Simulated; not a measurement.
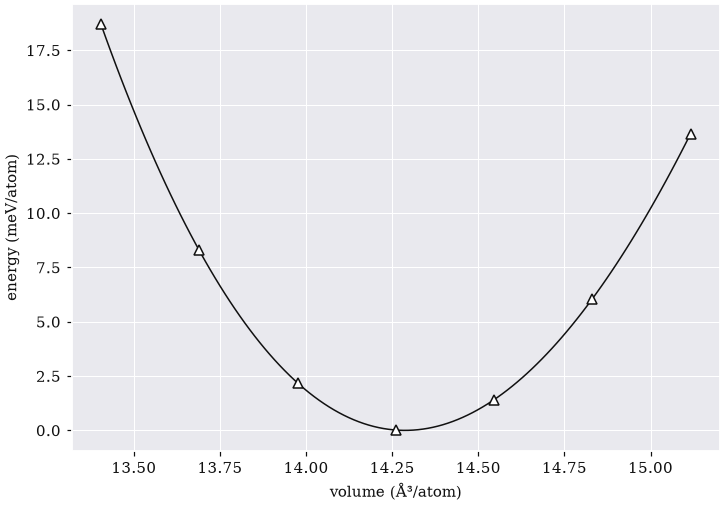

The plot gives the computed energy against volume for BeS, space group F-43m (No. 216).

Structure:
```xyz
2
Lattice="0.0000 2.4250 2.4250 2.4250 0.0000 2.4250 2.4250 2.4250 0.0000" Properties=species:S:1:pos:R:3 pbc="T T T"
S     3.6375    3.6375    3.6375
Be    0.0000    0.0000    0.0000
```

How it was computed, with an electronic-structure code: plane-wave DFT, no spin polarisation; energies at scaled volumes of the given cell, shape and fractions fixed, counted from the fit's minimum, third-order Birch-Murnaghan fit. Level: PBE0.

```json
{"setting": "k mesh", "value": "6×6×6"}
{"setting": "occupations", "value": "Fermi–Dirac"}
{"setting": "smearing width", "value": "0.05 eV"}
{"setting": "potentials", "value": "built-in PAW"}
{"setting": "wave cutoff", "value": "420 eV"}
{"setting": "density cutoff", "value": "1680 eV"}
```

This calculation gives: equilibrium volume 14.29 Å³/atom and bulk modulus 99.4 GPa.

Now S is replaced by Se on all its sites, which gives BeSe in the same structure. How do these quantities change?

The equilibrium volume rises from 14.29 to 17.05 Å³/atom (+19 %) and the bulk modulus falls from 99.4 to 81.2 GPa (−18 %).

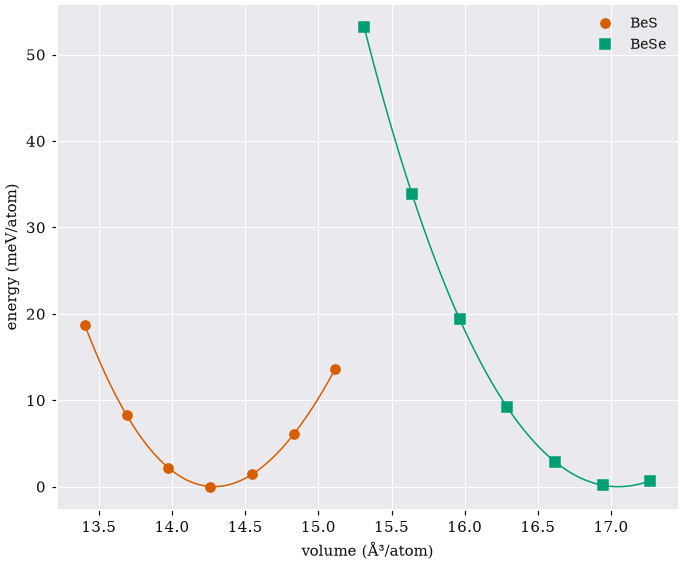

The two results together.

V0 and the bulk modulus come from third-order Birch–Murnaghan fits.

Of two timed runs behind this (PBE0 equation of state; inputs of 2 atoms), the shorter needed 39 s of wall time and the longer 2.3 min, on 2 threads of AMD EPYC 7R13 (Zen 3). The hosts were shared, and the program was a development build.
